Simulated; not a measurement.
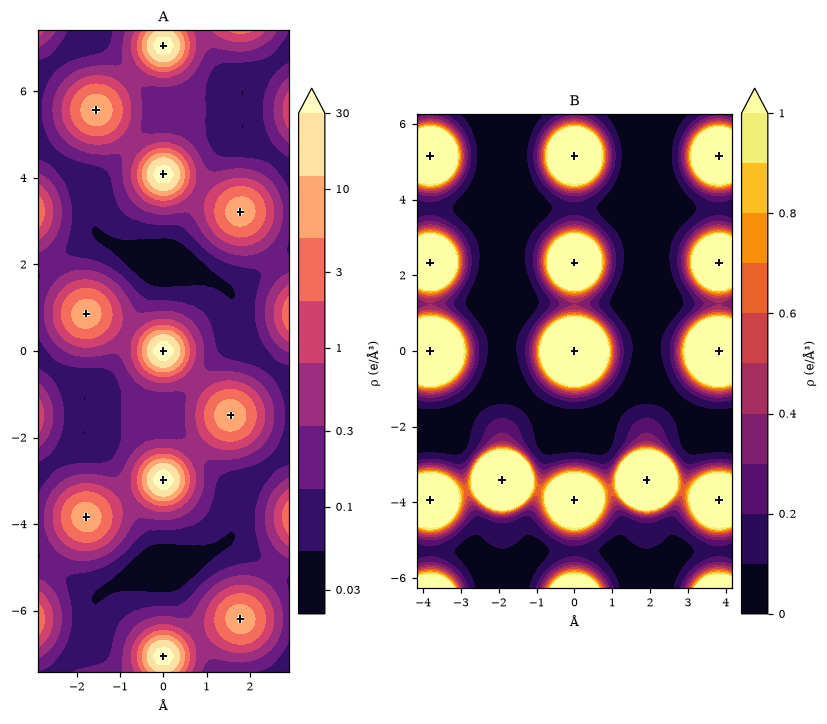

The valence pseudo-density of 2 systems, each on a plane through atoms (crosses mark nuclei in the plane).

All numbers below come from DFT r2SCAN, scalar-relativistic, plane waves, PAW.

System 1: Ga2O3, the (010) plane of the conventional cell. Space group R-3c; changed on purpose from its base cell (strain +0.025 along x and y, +0.050 along z, atoms carried along); computed pressure about −18 GPa in this cell.

```
CELL_PARAMETERS angstrom
5.10922 0.00000 0.00000
-2.55461 4.42471 0.00000
0.00000 0.00000 14.11410
ATOMIC_POSITIONS crystal
Ga 0.66667 0.33333 0.18874
Ga 0.33333 0.66667 0.52207
Ga 0.00000 0.00000 0.85540
Ga 0.33333 0.66667 0.31126
Ga 0.00000 0.00000 0.64460
Ga 0.66667 0.33333 0.97793
Ga 0.00000 0.00000 0.14460
Ga 0.66667 0.33333 0.47793
Ga 0.33333 0.66667 0.81126
Ga 0.33333 0.66667 0.02207
Ga 0.00000 0.00000 0.35540
Ga 0.66667 0.33333 0.68874
O 0.97029 0.33333 0.08333
O 0.63696 0.66667 0.41667
O 0.30363 0.00000 0.75000
O 0.66667 0.63696 0.08333
O 0.33333 0.97029 0.41667
O 0.00000 0.30363 0.75000
O 0.36304 0.02971 0.08333
O 0.02971 0.36304 0.41667
O 0.69637 0.69637 0.75000
O 0.69637 0.00000 0.25000
O 0.36304 0.33333 0.58333
O 0.02971 0.66667 0.91667
O 0.00000 0.69637 0.25000
O 0.66667 0.02971 0.58333
O 0.33333 0.36304 0.91667
O 0.30363 0.30363 0.25000
O 0.97029 0.63696 0.58333
O 0.63696 0.97029 0.91667
```

System 2: Ti3PbO7, the (101̄) plane of the conventional cell. Space group P2₁/m; a cell that goes back to a database of computed crystals (as listed there, or changed since), not necessarily the ambient phase; computed without spin polarisation.

```
Ti Pb O
1.0
     6.60951    0.00000    0.00000
     0.00000    3.81524    0.00000
    -1.52446    0.00000   10.65276
Ti Pb O
6 2 14
Direct
  0.55096 0.75000 0.89861
  0.44904 0.25000 0.10139
  0.69294 0.75000 0.56477
  0.30706 0.25000 0.43523
  0.25323 0.75000 0.65541
  0.74677 0.25000 0.34459
  0.00459 0.75000 0.15029
  0.99541 0.25000 0.84971
  0.47465 0.75000 0.07361
  0.52535 0.25000 0.92639
  0.74418 0.75000 0.38273
  0.25582 0.25000 0.61727
  0.35619 0.75000 0.47903
  0.64381 0.25000 0.52097
  0.83268 0.75000 0.94414
  0.16732 0.25000 0.05586
  0.95528 0.75000 0.62913
  0.04472 0.25000 0.37087
  0.56535 0.75000 0.71418
  0.43465 0.25000 0.28582
  0.24983 0.75000 0.82462
  0.75017 0.25000 0.17538
```

Match each panel to its system.

Panel A is system 1, Ga2O3: the plane holds Ga and O. Ga–O (1.98 Å): ρ is about 0.62 e/Å³ halfway. Panel B is system 2, Ti3PbO7: the plane holds Ti, Pb and O. Pb–O (2.34 Å): ρ at the midpoint is about 0.42 e/Å³.

Timing: of two timed runs behind this (r2SCAN single point; inputs of 10 to 22 atoms), the shorter took 9.3 s of wall time and the longer 54 s, on 2 to 4 threads of virtual AMD Turin (Zen 5). Launch command of the longer: `dft run input.yaml --threads 4 --pin off --max-ram 10240MiB --backend cpu --events-out ev --progress --plain --runs-dir out`. The hosts were shared with other jobs. The program was a development build.
